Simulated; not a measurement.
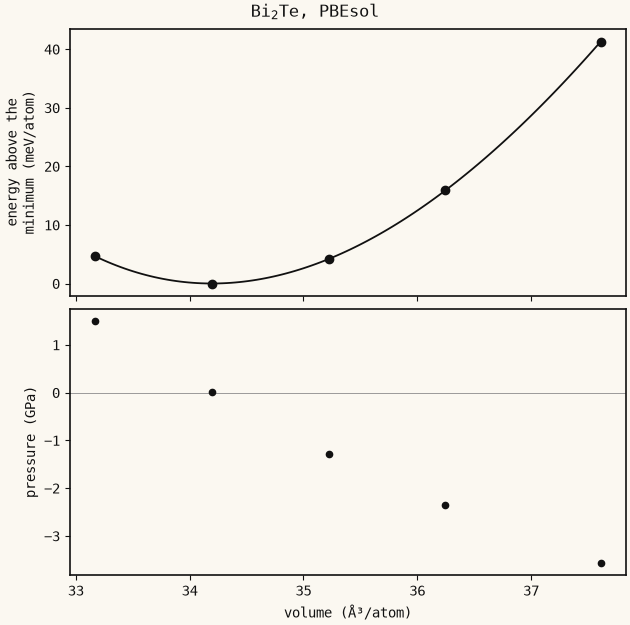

The picture above shows the energy above the minimum and pressure against volume for Bi₂Te, space group I4_1/amd (No. 141).

Cell as given: a = 6.541 Å, b = 6.541 Å, c = 6.541 Å, α = 102.82°, β = 102.82°, γ = 123.79°; 6 atoms.

Computed with an electronic-structure code: third-order Birch-Murnaghan fit to density functional energies at scaled volumes of the given relaxed cell, shape and atoms relaxed at each volume (as far as symmetry leaves them free); energies count from the fitted minimum; plane waves with PAW datasets, Γ-centred k mesh. Level: PBEsol, no spin polarisation.

- wave cutoff: 420 eV
- k mesh: 8×8×8
- occupations: Gaussian
- smearing width: 0.1 eV

How stiff is the solid, and where is its volume at rest?

A third-order Birch–Murnaghan fit gives V0 = 34.20 Å³/atom, B0 = 45.8 GPa and B′ = 4.3.

How does the pressure vary with volume?

It falls from 1.50 GPa at volume 33.168 Å³/atom to −3.57 GPa at 37.613 Å³/atom, and changes sign near 34.2 Å³/atom.

The computed values:

```
volume (Å³/atom)  energy above the minimum (meV/atom)  pressure (GPa)
          33.168                                  4.7            1.50
          34.194                                  0.0            0.01
          35.220                                  4.2           -1.28
          36.245                                 15.9           -2.36
          37.613                                 41.3           -3.57
```

Cost: 4 of the runs behind this (PBEsol fixed-volume relaxation; inputs of 6 atoms) took 89 s to 1.7 min of wall time each, on one thread of Intel Xeon 6975P-C (Granite Rapids). Launch command: `dft run input.yaml --threads 1 --pin off --max-ram 2560MiB --backend cpu --events-out ev --progress --plain --runs-dir out`. The hosts were shared, so the times are rough. The program was a development build.
